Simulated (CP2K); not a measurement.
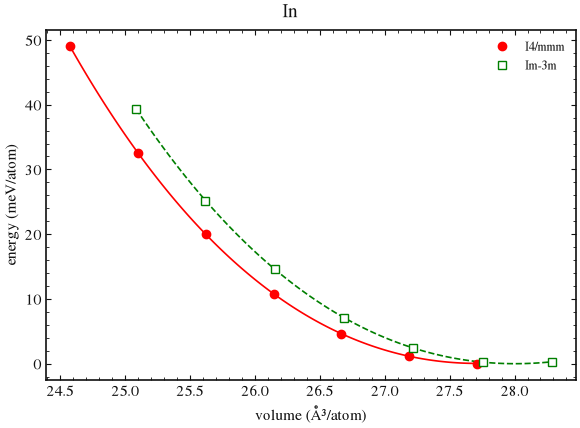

The picture above shows the energy against volume, with one curve for each structure, for In. Each energy curve has its own zero, so the curves don't rank the structures.

Method: DFT in Gaussian orbitals with a plane-wave density, no spin polarisation; energies at scaled volumes of the given cell, shape and fractions fixed, counted from the fit's minimum, third-order Birch-Murnaghan fit (CP2K 2026.2). Level: PBE.

- occupations: Fermi–Dirac
- smearing width: 0.05 eV
- potentials: GTH PBE with UZH TZVP basis
- density cutoff: 6123 eV

Settings that differ: I4/mmm: k mesh 11×11×11; Im-3m: k mesh 10×10×10.

Give the values behind the plot as a table.

I4/mmm:
| volume (Å³/atom) | energy (meV/atom) |
| --- | --- |
| 24.57 | 49.07 |
| 25.10 | 32.60 |
| 25.62 | 19.99 |
| 26.14 | 10.78 |
| 26.67 | 4.60 |
| 27.19 | 1.10 |
| 27.71 | 0.00 |

Im-3m:
| volume (Å³/atom) | energy (meV/atom) |
| --- | --- |
| 25.08 | 39.31 |
| 25.62 | 25.19 |
| 26.15 | 14.59 |
| 26.69 | 7.11 |
| 27.22 | 2.42 |
| 27.75 | 0.23 |
| 28.29 | 0.30 |

Note: the fit and the printed pressures may not fully agree, or the minimum may lie near the end of the range (I4/mmm); the atomic fractions, and in a volume scan the shape, are frozen while scaling, which makes layered, chain and framework solids too stiff.

Cost: of two timed runs behind this (PBE equation of state), the shorter took 8.3 min of wall time and the longer 12 min, on one thread of Arm Neoverse V1 or Arm Neoverse V2. The hosts were shared, so the times are rough.
